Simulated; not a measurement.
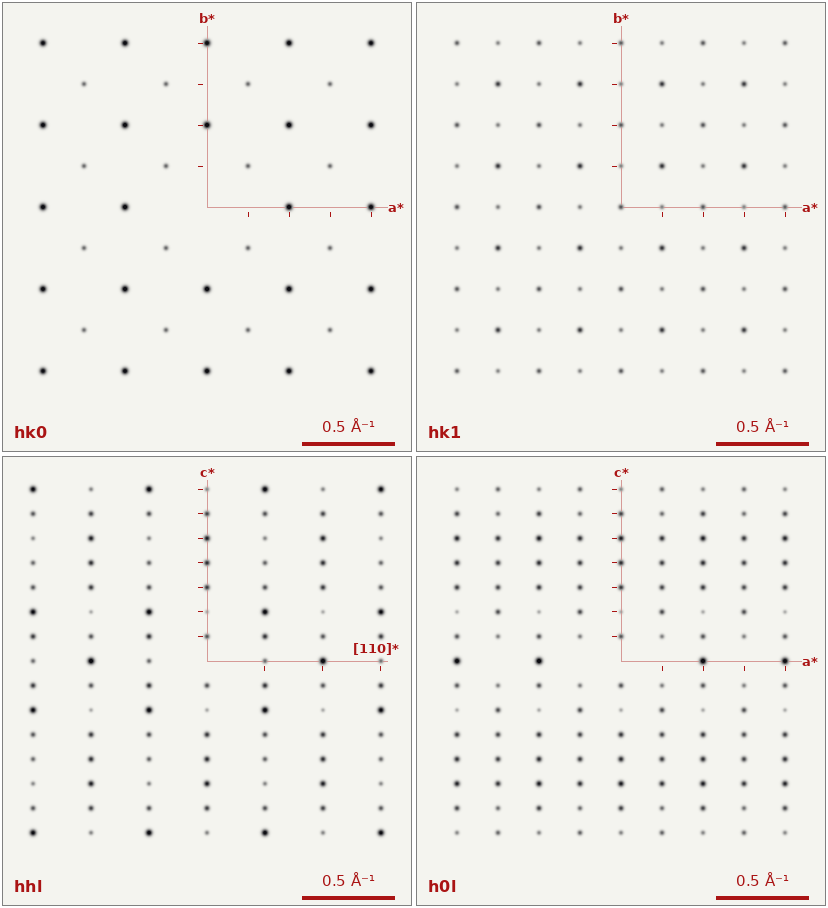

Four undistorted layers of reciprocal space, calculated for a single crystal (neutrons, kinematic |F|², B = 0.5 Å²). Tick marks count the reciprocal lattice steps of the conventional cell along each axis.

The compound is NaZnSb. Structure: the end point of a relaxation with DFT, PAW plane waves, pbe.

Read the reciprocal cell and give the direct cell.

Answer. a* = 0.223, b* = 0.223, c* = 0.134 Å⁻¹; the cell is tetragonal with a = 4.48 Å, c = 7.49 Å.

List the systematic absences.

Answer. Reflections are present only under these conditions. hkl: no condition; hk0: h + k = 2n; h0l: no condition; hhl: no condition; h00: h = 2n; 00l: no condition. The lattice is primitive (P).

Which space groups fit?

Answer. The intensities have Laue symmetry 4/mmm (the hk0 layer shows 4mm, hk1 shows 4mm). With these conditions only P4/nmm (No. 129) fits.

Timing: the run behind this (6 atoms in its input) needed 55 s on 2 threads (processor not recorded). Launch command: `dft run input.yaml --threads 2 --pin off --max-ram 2560MiB --backend cpu --events-out ev --progress --plain --runs-dir out`. The program was a development build.
